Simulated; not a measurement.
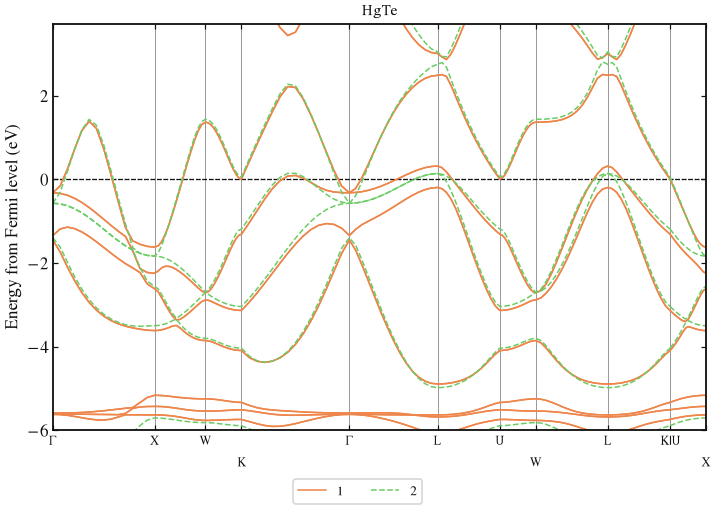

Band structures of rocksalt HgTe, space group Fm-3m (No. 225), 2 atoms in the primitive cell (cubic a = 6.360 Å), by two methods on the same cell. Each is counted from its own Fermi level.

Question: Which curve is which? The methods: PBE, PBE+SOC.

Answer: 1 is PBE+SOC; 2 is PBE. PBE+SOC gives a metal and PBE gives a metal. Spin-orbit coupling splits levels that are degenerate without it.

Settings. PBE+SOC: built-in PAW, spin-orbit coupling, no magnetisation, 5×5×5 k mesh, 420 eV cutoff, Fermi-Dirac smearing of 0.05 eV. PBE: built-in PAW, no spin polarisation, no spin-orbit coupling, 7×7×7 k mesh, 420 eV cutoff, Fermi-Dirac smearing of 0.05 eV.

The cell is at −4 GPa in PBE and −4 GPa in PBE+SOC. The usual form of HgTe is zincblende.

Timing: of two timed runs behind this (inputs of 2 atoms), the shorter took 3.2 s of wall time and the longer 25 s, on 2 threads of Arm Neoverse V1. The hosts were shared with other jobs. The program was a development build.
